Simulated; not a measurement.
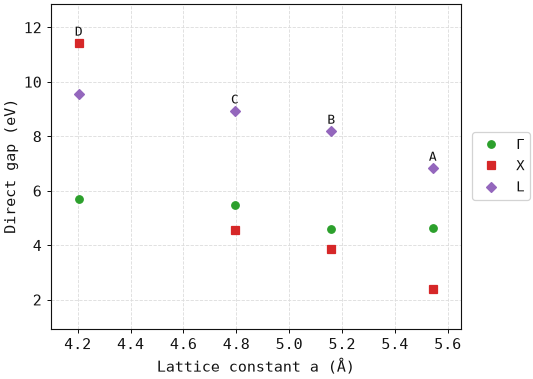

Direct gap at each named k point, for four rocksalt crystals against the lattice constant, each in a cell relaxed with r2SCAN. All by the program with r2SCAN, without spin-orbit coupling, no moments; potentials: built-in PAW set.

> Which letter is which compound? They are CaO, BaO, SrO and MgO.

A is BaO; B is SrO; C is CaO; D is MgO.

> How does the value at Γ change from Mg to Ba?

MgO 5.68, CaO 5.50, SrO 4.59 and BaO 4.65 eV: it falls by 1.04 eV overall, and SrO and BaO lie too close to rank.

```
compound  a (Å)    k mesh  Γ (eV)  X (eV)  L (eV)  smallest gap found (eV)
     MgO  4.204  10×10×10    5.68   11.42    9.54                     5.68
     CaO  4.795  10×10×10    5.50    4.58    8.93                     4.20
     SrO  5.160     8×8×8    4.59    3.88    8.19                     3.80
     BaO  5.544     8×8×8    4.65    2.38    6.83                     2.38
```

The PAW data sets were made with another functional. LDA, GGA and most meta-GGA functionals understate gaps. BaO: spin-orbit coupling is left out, which matters for Ba. In CaO and SrO the smallest gap is indirect or lies off these points.

Timing: 4 timed runs behind this (r2SCAN single point; inputs of 2 atoms) needed 0.6 to 1.7 s of wall time each, on 2 to 4 threads of various Arm Neoverse and Intel Xeon processors. The hosts were shared, and the program was a development build.
